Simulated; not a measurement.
Here is a crystal structure:

```
CELL_PARAMETERS angstrom
-1.77833 0.00000 1.69839
1.77833 0.00000 1.69839
0.00000 9.24048 -1.69839
ATOMIC_POSITIONS crystal
Ni 0.00000 0.00000 0.00000
Ni 0.80000 0.80000 0.60000
Ni 0.40000 0.40000 0.80000
Ni 0.60000 0.60000 0.20000
Ni 0.20000 0.20000 0.40000
```

**Interpret the file: composition, symmetry and coordination.**

The element is nickel. Strictly the space group is Fmmm (No. 69, within 0.01 Å). It is a distorted form of a face-centred cubic structure, space group Fm-3m (No. 225) within 0.45 Å: face-centred cubic (Cu type). The cell holds five atoms. The Ni atoms are each bonded to twelve Ni in a cuboctahedral arrangement at 2.46 to 2.56 Å. The bonds build a three-dimensional framework.

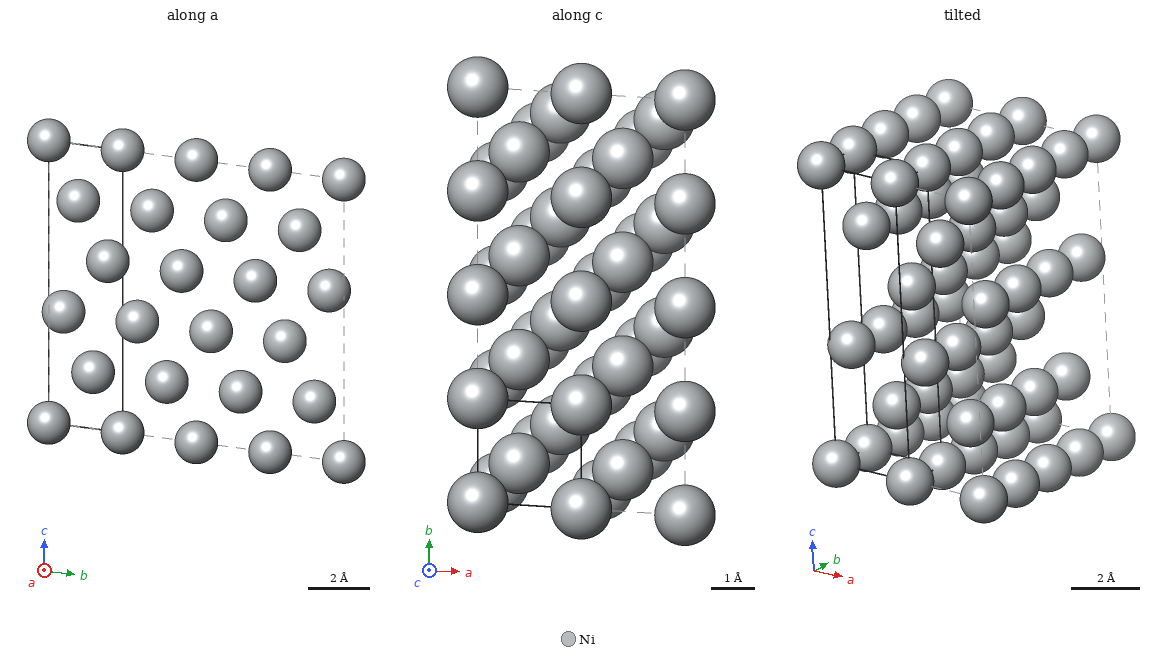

A spheres-only rendering, viewed along the a axis, along the c axis and slightly off an axis. A block of 2×4×1 cells is shown, with one unit cell in solid outline.

The cell started as a structure based on an entry of the Materials Project. The cell was then strained or its atoms displaced on purpose. The program was used for an electronic-structure calculation on it.

At this level of theory the run's own cell isn't at rest (stretched, at -4 GPa), so its distances can differ from those at equilibrium, the more so the softer the solid.

Time and hardware: the PBE single point behind this (5 atoms in its input) took 28 s (wall time) on 8 threads of Intel Xeon Platinum 8259CL (Skylake/Cascade Lake), with a peak memory of 1.4 GiB. The command was `dft run input.yaml --threads 8 --pin off --max-ram 28672MiB --backend cpu --events-out ev --progress --plain --runs-dir out`. The host was shared, so the time is rough. The program was a development build.
